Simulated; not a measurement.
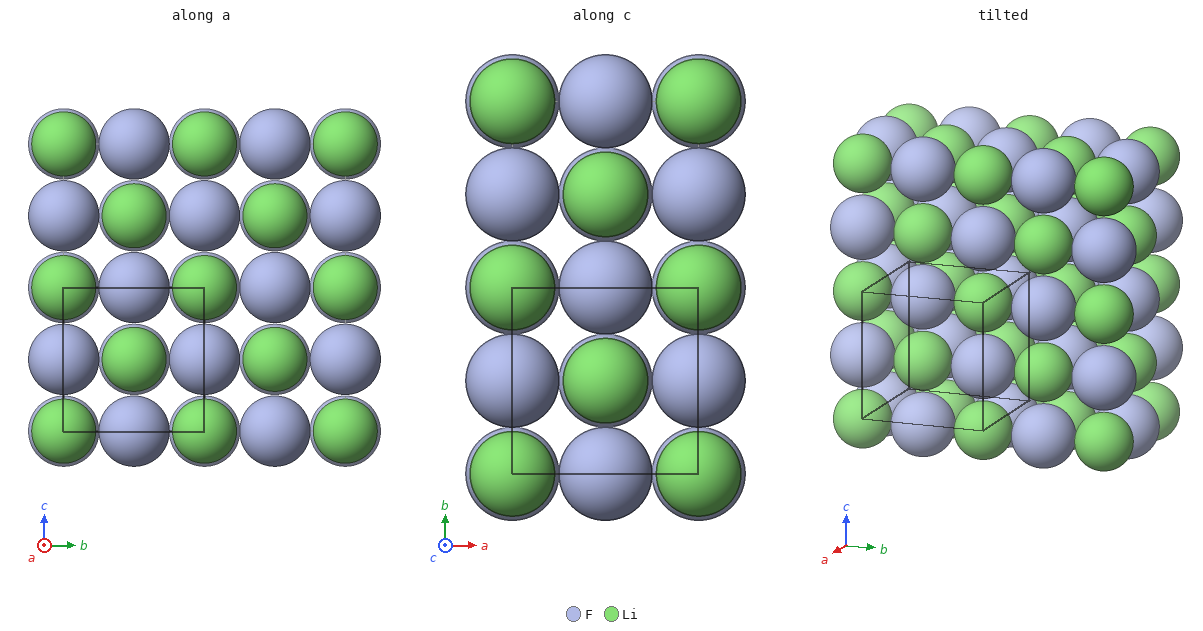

The crystal in a space-filling representation, seen along the a axis, along the c axis and slightly off an axis. A block of 1×2×2 cells is shown, with one drawn cell (a repeat of the simulation cell) in solid outline. Cell: a = 4.028 Å, b = 4.028 Å, c = 4.109 Å, α = 90.00°, β = 90.00°, γ = 90.00°.

Notes on the structure:

- It has the composition LiF.
- Strictly the space group is I4/mmm (No. 139, within 0.01 Å). It is a distorted form of a face-centred cubic structure, space group Fm-3m (No. 225) within 0.25 Å: rock salt (NaCl type).
- Content of the cell: 4 Li, 4 F (Z = 4).
- About every F there are six Li in an octahedral arrangement at about 2.0 Å. The Li atoms are each bonded to six F in an octahedral arrangement at about 2.0 Å.

The model was built from a structure as deposited in the Crystallography Open Database. The cell was then strained or its atoms displaced on purpose. A calculation with the program used it as input.

The run behind this (2 atoms in its input) took 8.8 s (wall time) on one thread of Intel Xeon Platinum 8375C (Ice Lake), with a peak memory of 0.31 GiB. The host was shared, so the time is rough. The program was a development build.
